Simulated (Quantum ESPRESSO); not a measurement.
**Ir: geometry relaxation**

The run: geometry relaxation of Ir (2 atoms in the cell). Method and program: Kohn-Sham DFT of a periodic cell, BLYP with D3M(BJ), GBRV 1.5 PBE, no spin polarisation (Quantum ESPRESSO 7.5).

The structure derives from a Materials Project entry.

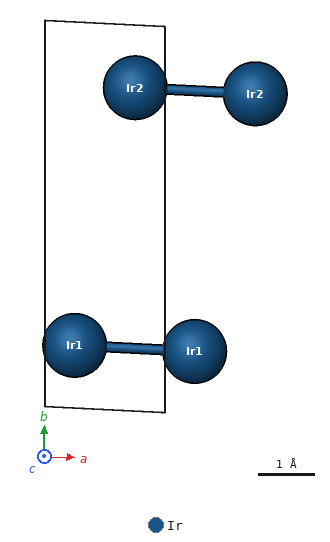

Fig. 1: The structure as given in the input (ball-and-stick view of the cell of the calculation, set on other vectors, repeated 2 × 1 × 1, along the c axis; atoms are numbered from 1 in the order of the input). An atom can appear more than once, as a periodic image. Near neighbours in the periodic cell (some may lie outside the picture): Ir has 2 Ir at 2.17 Å.

Input file:
```python
import numpy as np
from ase.calculators.espresso import Espresso, EspressoProfile
from ase.io import read

atoms = read('POSCAR')

input_data = {
    'control': {'calculation': 'scf', 'prefix': 'pwscf', 'outdir': './tmp', 'tprnfor': True, 'tstress': True, 'disk_io': 'low'},
    'system': {'ecutwfc': 45.0, 'ecutrho': 360.0, 'nbnd': 22, 'input_dft': 'blyp', 'occupations': 'smearing', 'smearing': 'mp', 'degauss': 0.00734986, 'vdw_corr': 'grimme-d3', 'dftd3_version': 6},
    'electrons': {'conv_thr': 4e-10, 'electron_maxstep': 120, 'mixing_beta': 0.5},
}
pseudopotentials = {'Ir': 'ir_pbe_v1.2.uspp.F.UPF'}
profile = EspressoProfile(command='pw.x', pseudo_dir='pseudo')
dft = Espresso(profile=profile, input_data=input_data, pseudopotentials=pseudopotentials, kpts=(1, 5, 2), koffset=(0, 0, 0))
atoms.calc = dft

from ase.optimize import FIRE
done = FIRE(atoms, trajectory='opt.traj').run(fmax=0.02, steps=30)
print('converged', done)
print(f'energy {atoms.get_potential_energy():.8f} eV')
print('forces (eV/A)')
print(np.round(atoms.get_forces(), 6))
print('stress (eV/A^3, Voigt)')
print(np.round(atoms.get_stress(), 8))
print(f'Fermi level {dft.get_fermi_level():.4f} eV')
```

File POSCAR:
```
Ir
1.0
   11.8804628900      0.8079471300     -0.8470999500
    0.1474446200      2.1630051800     -0.0425902600
   -0.4978725300     -0.1371664100      7.0054013700
Ir
2
Direct
    0.2502189000      0.9973968500      0.1623563000
    0.7497811000      0.0026031500      0.8376437000
```

Hardware: 1 thread of Intel Xeon @ 2.90GHz (Ice Lake), 16 GiB of memory available, shared host.

Launch command:
```bash
OMP_NUM_THREADS=1 python run.py
```

The program's output:
```
Step          Energy          fmax
FIRE:    0    -4930.268859        0.010534
converged True
energy -4930.26885895 eV
forces (eV/A)
[[-0.008344  0.000444 -0.006415]
 [ 0.008344 -0.000444  0.006415]]
stress (eV/A^3, Voigt)
[ 0.00175001 -0.09014655  0.00171879  0.00180418  0.00025708 -0.00631142]
Fermi level -0.7756 eV
```

Key numbers:

| quantity | value |
| --- | --- |
| outcome | converged |
| space group (tolerance 0.01 Å) | P-1 (2) |
| electrons treated | 30 |
| free energy | −4930.2693 eV |
| Fermi energy | −0.776 eV |
| gap on the k-point mesh | none (metallic) |
| pressure | 4.63 GPa |
| final volume | 178.24 Å³ |
| largest force (length of the vector) | 0.011 eV/Å |
| wall time | 36 s |
| peak memory | 0.66 GiB |

Notes:

Further notes kept with the run: potentials made for another functional; negative rho. Points of doubt noted for this run: coarse mesh; potentials made for another functional. Spin–orbit coupling is left out, which matters for Ir. The k-point mesh may be coarse for a cell of this size, so the results may not be converged.
